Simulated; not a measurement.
# Run report: MoN, geometry relaxation

MoN (P-6m2, 2 atoms in the cell), computed with DFT, PBE, plane waves, PAW (unnamed code).

The structure was made by swapping elements on the sites of another compound; it need not be a known phase. The run did not end well. Figures and captions count atoms from 1; the log counts them from 0 in places.

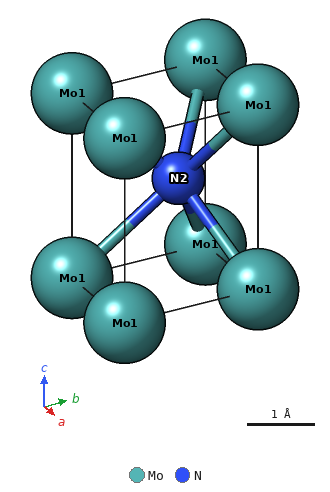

**Figure 1.** The starting structure (ball-and-stick view of the cell of the calculation, seen slightly off an axis; atoms are numbered from 1 in the order of the input). Near neighbours in the crystal (not all of them lie inside the picture): Mo has 6 N at 2.19 Å; N has 6 Mo at 2.19 Å.

**Input**
```yaml
crystal:
  lattice:
    - [2.8738261668, 0.0, 0.0]
    - [-1.4369130834, 2.4888064665, 0.0]
    - [0.0, 0.0, 2.8506513228]
  atoms:
    - { symbol: Mo, position: [0.0, 0.0, 0.0] }
    - { symbol: "N", position: [0.3333333333, 0.6666666667, 0.5] }
kpoints:
  mp_grid: { grid: [18, 18, 14] }
hamiltonian:
  xc: pbe
  pseudopotentials: { kind: paw, source: jth }
scf:
  occupations: { method: methfessel_paxton, width: 0.01 }
output:
  forces: true
  eigenvalues: true
  stress: true
relax:
  adjacent_minimum: "off"
  f_tol: 0.01
  max_steps: 60
  cell: { stress_tol: 0.1 }
```

Launch command:
```bash
dft run input.yaml --threads 1 --pin off --max-ram 2560MiB --backend cpu --events-out ev --progress --plain --runs-dir out
```

**Output**
```
Warning: [file] the checks of this Mo dataset prove no rule for summing its radial tables, as where they were carried onto another mesh than they were made on, and Gregory's rule is taken, under which a leading mesh point left out moves its sums only by what lay on the interval it spanned. That does not make them correct, and they differ from Quantum ESPRESSO's on this file; a re-export a fraction of a mesh step off can move them. hamiltonian.pseudopotentials.radial_quadrature: simpson_from_first_knot sums it by `pw.x`'s rule; on a PAW file no value gives `pw.x`'s numbers. What more to know: hamiltonian.pseudopotentials.radial_quadrature, in the input reference
Warning: [file] the checks of this N dataset prove no rule for summing its radial tables, as where they were carried onto another mesh than they were made on, and Gregory's rule is taken, under which a leading mesh point left out moves its sums only by what lay on the interval it spanned. That does not make them correct, and they differ from Quantum ESPRESSO's on this file; a re-export a fraction of a mesh step off can move them. hamiltonian.pseudopotentials.radial_quadrature: simpson_from_first_knot sums it by `pw.x`'s rule; on a PAW file no value gives `pw.x`'s numbers. What more to know: hamiltonian.pseudopotentials.radial_quadrature, in the input reference
Engine: dft, x86_64-unknown-linux-gnu
Pseudopotentials: kind: paw
Pseudopotential: Mo, paw, valence charge 14, recommended cutoff 1800 eV (normal), Mo.paw
Pseudopotential: N, paw, valence charge 5, recommended cutoff 1320 eV (normal), N.paw
Functional definition: PBE
  parameter kappa = 0.804
  parameter beta = 0.06672455060314922
  exchange = pbe_x(kappa = kappa, mu = beta*pi^2/3)
  correlation = pbe_c(beta = beta)
Crystal: 2 atoms, lattice volume = 20.389 Å³
Basis set: ecut = 1800 eV, 3499 PW (Γ), exchange–correlation on 80×80×80 points (8 copies of the dense FFT grid, shifted against one another)
Bands: 14, of which v1, the nominal top of the filled ones, is band 10 counted from 1 (9 counted from 0)
Symmetry: 12 space group operations
Space group: P-6m2 (ITA 187), of the structure as read, at distance tolerance 2.7e-5 Å
k-points: 296 of 4536 (time reversal used)
Non-local potential: Mo, projectors of the file, l = 0: 2, l = 1: 2, l = 2: 2
Non-local potential: N, projectors of the file, l = 0: 2, l = 1: 2
PAW form: soft (Blöchl's): semilocal exchange-correlation on the pseudo side does not see the compensation charge
PAW one-centre angular grid: Mo, 590 points (default); XC on 64 Gauss nodes
PAW one-centre angular grid: N, 110 points (default); XC on 64 Gauss nodes
Initial density: superposition of atomic densities (chi_scale 0.1, normalization cell, long waves kept (reshape's long-wave potential 0.00 eV rms))
Initial wavefunctions: pseudopotential atomic-orbital guess
Functional: x = pbe(κ = 0.804, μ = 0.2195149727645171), c = pbe(β = 0.06672455060314922)
SCF iter   1: F=—  HF=-5336.985830 eV  |F-HF|=—  |Δ(HF+E_count)|=         —  Δρ=1.43e-1  dr2=5.22e0  ethr=3.10e-3  ⟨swp⟩=7.4  Hψ=28977  notcnv=0
preconditioner: auto → none  [insulator: Δε(μ)=0.016 eV  Ē_g=11.453 eV  σ=0.010 eV  W_gap=0.74  n_scr=8 (ndim 8)  ℏωp=27.3 eV  f_vac=0.000  D(μ)=0.37/eV (n_scr^D=0)  ε∞_Penn≈6.7]
SCF iter   2: F=—  HF=-5335.946790 eV  |F-HF|=—  |Δ(HF+E_count)|=    1.04e0  S|Δr|=    0.00e0  Δρ=3.90e-2  dr2=3.65e-1  ethr=3.10e-3  ⟨swp⟩=3.9  Hψ=10511  notcnv=0  defer=166
SCF iter   3: F=—  HF=-5335.890349 eV  |F-HF|=—  |Δ(HF+E_count)|=   5.64e-2  S|Δr|=    0.00e0  Δρ=7.33e-3  dr2=3.86e-3  ethr=1.92e-3  ⟨swp⟩=2.2  Hψ=7405  notcnv=0  defer=164
SCF iter   4: F=—  HF=-5335.892623 eV  |F-HF|=—  |Δ(HF+E_count)|=   2.27e-3  S|Δr|=    0.00e0  Δρ=2.04e-3  dr2=9.18e-4  ethr=2.03e-5  ⟨swp⟩=3.3  Hψ=8481  notcnv=0  defer=159
SCF iter   5: F=—  HF=-5335.892459 eV  |F-HF|=—  |Δ(HF+E_count)|=   1.65e-4  S|Δr|=    0.00e0  Δρ=3.37e-4  dr2=1.89e-5  ethr=4.83e-6  ⟨swp⟩=2.7  Hψ=6675  notcnv=0  defer=159
SCF iter   6: F=—  HF=-5335.892456 eV  |F-HF|=—  |Δ(HF+E_count)|=   3.04e-6  S|Δr|=    0.00e0  Δρ=7.67e-5  dr2=1.16e-6  ethr=9.97e-8  ⟨swp⟩=2.7  Hψ=6636  notcnv=0  defer=159
SCF iter   7: F=-5335.892456 eV  HF=-5335.892456 eV  |F-HF|=1.72e-9  |Δ(HF+E_count)|=   1.27e-7  S|Δr|=    0.00e0  Δρ=1.03e-5  dr2=1.16e-8  ethr=5.26e-10  ⟨swp⟩=8.7  Hψ=22530  notcnv=0
SCF 1 converged in 7 iterations: F = -5335.892456 eV  dr2 = 1.16e-8
  greatest PAW one-centre occupation: 0.993 electrons in one spin orbital (limit 2), on the Mo atom at site 0 (counted from 0), in its partial waves of l = 0
relax step   1: F+E_penalty+E_count = -5335.89245568 eV  Δ(F+E_penalty+E_count) = +0.000e0 eV  max|allowed force component| = 5.143e-16 eV/Å  Δτ_max = 0.0000 Å  P = -0.400 GPa  Ω = 20.389 Å³  (7 SCF iters, dr2 threshold 1.00e-7 eV, accepted)
Crystal: 2 atoms, lattice volume = 20.368 Å³
Initial density: handed on by an earlier stage of this run
Initial wavefunctions: those handed on with the density
iter 1 solved again at ethr=1.02e-7 eV; its pass at ethr=3.10e-3 eV (dr2=1.94e-5 eV) is discarded
SCF iter   1: F=—  HF=-5335.892553 eV  |F-HF|=—  |Δ(HF+E_count)|=         —  Δρ=3.23e-4  dr2=1.88e-5  ethr=1.02e-7  ⟨swp⟩=2.3  Hψ=27672  notcnv=0
preconditioner: auto → none  [insulator: Δε(μ)=0.007 eV  Ē_g=10.699 eV  σ=0.010 eV  W_gap=0.57  n_scr=8 (ndim 8)  ℏωp=27.3 eV  f_vac=0.000  D(μ)=2.01/eV (n_scr^D=20)  ε∞_Penn≈7.5]
SCF iter   2: F=—  HF=-5335.892546 eV  |F-HF|=—  |Δ(HF+E_count)|=   6.99e-6  S|Δr|=    0.00e0  Δρ=1.08e-4  dr2=1.46e-6  ethr=9.87e-8  ⟨swp⟩=2.0  Hψ=5553  notcnv=0
SCF iter   3: F=-5335.892546 eV  HF=-5335.892546 eV  |F-HF|=2.50e-8  |Δ(HF+E_count)|=   2.87e-8  S|Δr|=    0.00e0  Δρ=2.52e-5  dr2=3.74e-8  ethr=1.05e-9  ⟨swp⟩=6.0  Hψ=20054  notcnv=0
SCF 2 converged in 3 iterations: F = -5335.892546 eV  dr2 = 3.74e-8
relax step   2: F+E_penalty+E_count = -5335.89254636 eV  Δ(F+E_penalty+E_count) = -9.068e-5 eV  max|allowed force component| = 1.070e-16 eV/Å  Δτ_max = 0.0000 Å  P = +0.025 GPa  Ω = 20.368 Å³  energy of the carried Pulay correction = +3.874e-6 eV  (3 SCF iters, dr2 threshold 2.00e-7 eV, accepted)
Crystal: 2 atoms, lattice volume = 20.379 Å³
Basis set: ecut = 1800 eV, 3487 PW (Γ), exchange–correlation on 80×80×80 points (8 copies of the dense FFT grid, shifted against one another)
iter 1 solved again at ethr=1.00e-7 eV; its pass at ethr=3.10e-3 eV (dr2=1.90e-5 eV) is discarded
SCF iter   1: F=—  HF=-5335.892447 eV  |F-HF|=—  |Δ(HF+E_count)|=         —  Δρ=3.70e-4  dr2=2.25e-5  ethr=1.00e-7  ⟨swp⟩=3.1  Hψ=30226  notcnv=0
preconditioner: auto → none  [metal: Δε(μ)=0.003 eV  Ē_g=10.696 eV  σ=0.010 eV  W_gap=0.22  n_scr=8 (ndim 8)  ℏωp=27.3 eV  f_vac=0.000  D(μ)=1.17/eV (n_scr^D=8)]
SCF iter   2: F=—  HF=-5335.892435 eV  |F-HF|=—  |Δ(HF+E_count)|=   1.22e-5  S|Δr|=    0.00e0  Δρ=1.58e-4  dr2=2.17e-6  ethr=1.00e-7  ⟨swp⟩=2.3  Hψ=5919  notcnv=0
SCF iter   3: F=—  HF=-5335.892435 eV  |F-HF|=—  |Δ(HF+E_count)|=   4.09e-8  S|Δr|=    0.00e0  Δρ=3.89e-5  dr2=8.60e-8  ethr=1.14e-8  ⟨swp⟩=1.3  Hψ=4529  notcnv=0
SCF iter   4: F=-5335.892435 eV  HF=-5335.892435 eV  |F-HF|=9.70e-10  |Δ(HF+E_count)|=   3.84e-8  S|Δr|=    0.00e0  Δρ=4.47e-6  dr2=1.19e-9  ethr=3.54e-10  ⟨swp⟩=5.1  Hψ=14964  notcnv=0
SCF 3 converged in 4 iterations: F = -5335.892435 eV  dr2 = 1.19e-9
relax step   3: F+E_penalty+E_count = -5335.89243480 eV  Δ(F+E_penalty+E_count) = +1.116e-4 eV  max|allowed force component| = 5.829e-16 eV/Å  Δτ_max = 0.0000 Å  P = -0.054 GPa  Ω = 20.379 Å³  energy of the carried Pulay correction = +1.698e-6 eV  (4 SCF iters, dr2 threshold 6.73e-8 eV, rejected (line search))
Crystal: 2 atoms, lattice volume = 20.370 Å³
iter 1 solved again at ethr=5.78e-8 eV; its pass at ethr=3.10e-3 eV (dr2=1.10e-5 eV) is discarded
SCF iter   1: F=—  HF=-5335.892565 eV  |F-HF|=—  |Δ(HF+E_count)|=         —  Δρ=3.05e-4  dr2=1.50e-5  ethr=5.78e-8  ⟨swp⟩=3.0  Hψ=30215  notcnv=0
preconditioner: auto → none  [metal: Δε(μ)=0.004 eV  Ē_g=10.698 eV  σ=0.010 eV  W_gap=0.36  n_scr=8 (ndim 8)  ℏωp=27.3 eV  f_vac=0.000  D(μ)=1.54/eV (n_scr^D=20)]
SCF iter   2: F=—  HF=-5335.892557 eV  |F-HF|=—  |Δ(HF+E_count)|=   8.33e-6  S|Δr|=    0.00e0  Δρ=1.29e-4  dr2=1.33e-6  ethr=5.78e-8  ⟨swp⟩=2.7  Hψ=6427  notcnv=0
SCF iter   3: F=—  HF=-5335.892555 eV  |F-HF|=—  |Δ(HF+E_count)|=   1.49e-6  S|Δr|=    0.00e0  Δρ=3.62e-5  dr2=7.37e-8  ethr=6.97e-9  ⟨swp⟩=1.0  Hψ=4162  notcnv=0
SCF iter   4: F=—  HF=-5335.892555 eV  |F-HF|=—  |Δ(HF+E_count)|=   1.97e-8  S|Δr|=    0.00e0  Δρ=3.84e-6  dr2=9.45e-10  ethr=3.88e-10  ⟨swp⟩=2.5  Hψ=6226  notcnv=0
SCF iter   5: F=-5335.892555 eV  HF=-5335.892555 eV  |F-HF|=4.00e-11  |Δ(HF+E_count)|=  8.03e-10  S|Δr|=    0.00e0  Δρ=7.76e-7  dr2=6.88e-11  ethr=1.00e-12  ⟨swp⟩=5.3  Hψ=15523  notcnv=0
SCF 4 converged in 5 iterations: F = -5335.892555 eV  dr2 = 6.88e-11
relax step   4: F+E_penalty+E_count = -5335.89255546 eV  Δ(F+E_penalty+E_count) = -9.099e-6 eV  max|allowed force component| = 3.261e-16 eV/Å  Δτ_max = 0.0000 Å  P = -0.001 GPa  Ω = 20.370 Å³  energy of the carried Pulay correction = +3.353e-6 eV  (5 SCF iters, accepted)
```

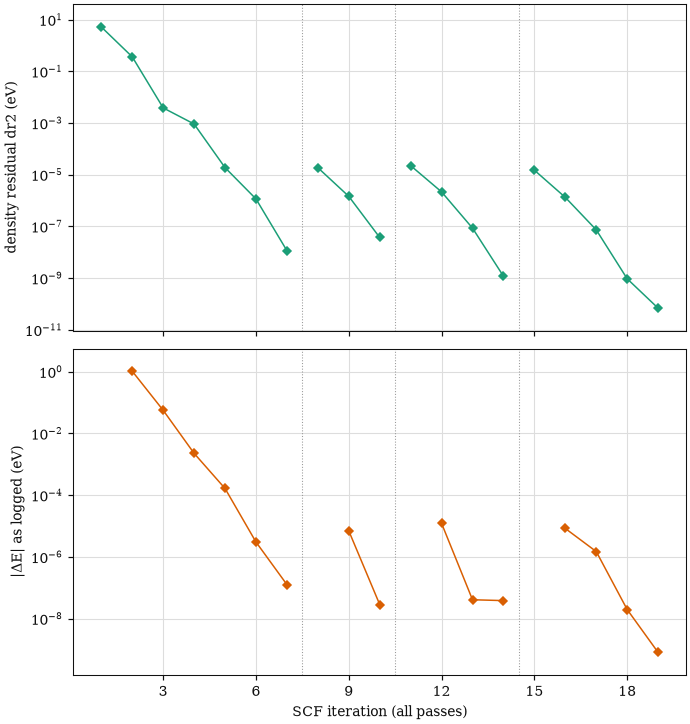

**Figure 2.** Convergence of the self-consistent field: density residual dr2 and size of the energy change against the SCF iteration. The dotted lines part the SCF passes of the relaxation: geometry steps, rejected trials and re-solves on a re-selected basis. The passes take 7, 3, 4 and 5 iterations.

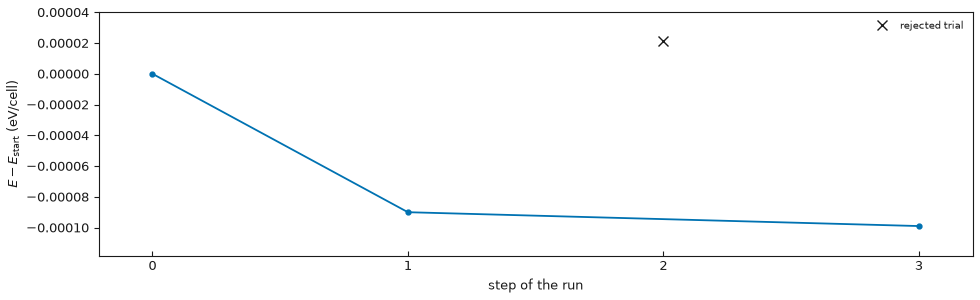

**Figure 3.** Progress of the relaxation, step by step (the first geometry is step 0 here and step 1 in the log). The run was cut off at its time limit before the relaxation converged, so the last structure is only a point on the way. The energy falls by 0.1 meV per cell of the calculation in 3 geometry steps. All forces vanish by symmetry, so only the cell relaxes. Pressure: −0.40 GPa at the start and 0.00 GPa at the end. The line search rejected the trial step at point 2 (counted from 0) and went back. No atom moves by more than 0.005 Å relative to the cell. The volume changes by −0.1 %, with a = b 2.874 → 2.875 Å (+0.1 %), c 2.851 → 2.845 Å (−0.2 %). The space group stays P-6m2 (No. 187).

```
Initial wavefunctions: pseudopotential atomic-orbital guess (no wavefunctions were taken with the density)
```

**Trajectory as extended XYZ (Å, eV, eV/Å), 4 frames, from step=1 to step=4**
```
2
Lattice="2.8738 0.0000 0.0000 -1.4369 2.4888 0.0000 0.0000 0.0000 2.8507" Properties=species:S:1:pos:R:3:forces:R:3 step=1 energy=-5335.89246 pressure_GPa=-0.40
Mo    0.0000    0.0000    0.0000    0.0000   0.0000   0.0000
N     0.0000    1.6592    1.4253    0.0000   0.0000   0.0000
2
Lattice="2.8746 0.0000 0.0000 -1.4373 2.4894 0.0000 0.0000 0.0000 2.8462" Properties=species:S:1:pos:R:3:forces:R:3 step=2 energy=-5335.89255 pressure_GPa=0.02
Mo    0.0000    0.0000    0.0000    0.0000   0.0000   0.0000
N     0.0000    1.6596    1.4231    0.0000   0.0000   0.0000
2
Lattice="2.8781 0.0000 0.0000 -1.4391 2.4925 0.0000 0.0000 0.0000 2.8408" Properties=species:S:1:pos:R:3:forces:R:3 step=3 energy=-5335.89243 pressure_GPa=-0.05 accepted=F
Mo    0.0000    0.0000    0.0000    0.0000   0.0000   0.0000
N     0.0000    1.6617    1.4204    0.0000   0.0000   0.0000
2
Lattice="2.8753 0.0000 0.0000 -1.4376 2.4901 0.0000 0.0000 0.0000 2.8452" Properties=species:S:1:pos:R:3:forces:R:3 step=4 energy=-5335.89256 pressure_GPa=-0.00
Mo    0.0000    0.0000    0.0000    0.0000   0.0000   0.0000
N     0.0000    1.6600    1.4226    0.0000   0.0000   0.0000
```

**What the run reported**

```csv
quantity,value
outcome,stopped at the time limit
space group (tolerance 0.01 Å),P-6m2 (187)
final cell,"a = 2.875 Å, b = 2.875 Å, c = 2.845 Å, α = 90.00°, β = 90.00°, γ = 120.00°"
hardware,"1 thread of Intel Xeon @ 2.50GHz (Skylake/Cascade Lake), 12 GiB of memory available, shared host"
wall time,4.8 min
peak memory,1.1 GiB
```

**Diagnosis**

Settings noted for this run: hamiltonian.pseudopotentials set to {"kind": "paw", "source": "jth"}; scf.occupations.method set to methfessel_paxton (from gaussian); scf.occupations.width set to 0.01 (from 0.1); basis.ecutwfc removed. The run was cut off by its time limit, so the output is incomplete.
